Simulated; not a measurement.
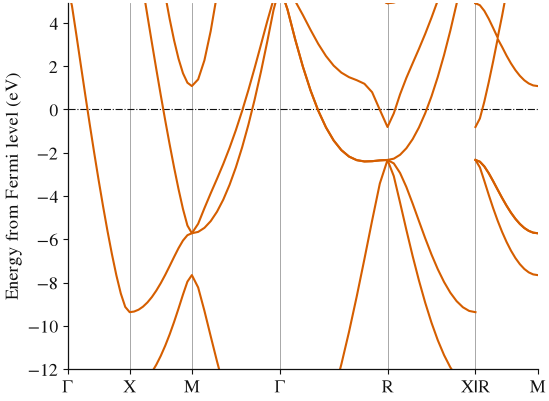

Band structure. Energies are counted from the Fermi level.

Q: Which system does the plot belong to?
A. MgO₂, space group R-3m (No. 166), 3 atoms in the cell; LDA
B. MgO, space group Fm-3m (No. 225), 2 atoms in the cell; r2SCAN
C. P, space group Pm-3m, 1 atom in the cell; r2SCAN
D. HfCl₄, space group P2/c (No. 13), 10 atoms in the cell; PBE+D3(BJ)

A: C. A metal: 3 bands cross the Fermi level along this path. A simple cubic lattice: the path Γ–X–M–Γ–R–X|R–M runs through the special points of its Brillouin zone.

Computed with an electronic-structure code: DFT r2SCAN, scalar-relativistic, plane waves, PAW, no spin polarisation, 18×18×18 k mesh, 500 eV cutoff.

Cost: 4 timed runs behind this needed 13 s to 2 min of wall time each, on 1 to 2 threads of various Arm Neoverse and Intel Xeon processors. The hosts were shared, so the times are rough. The program was a development build.
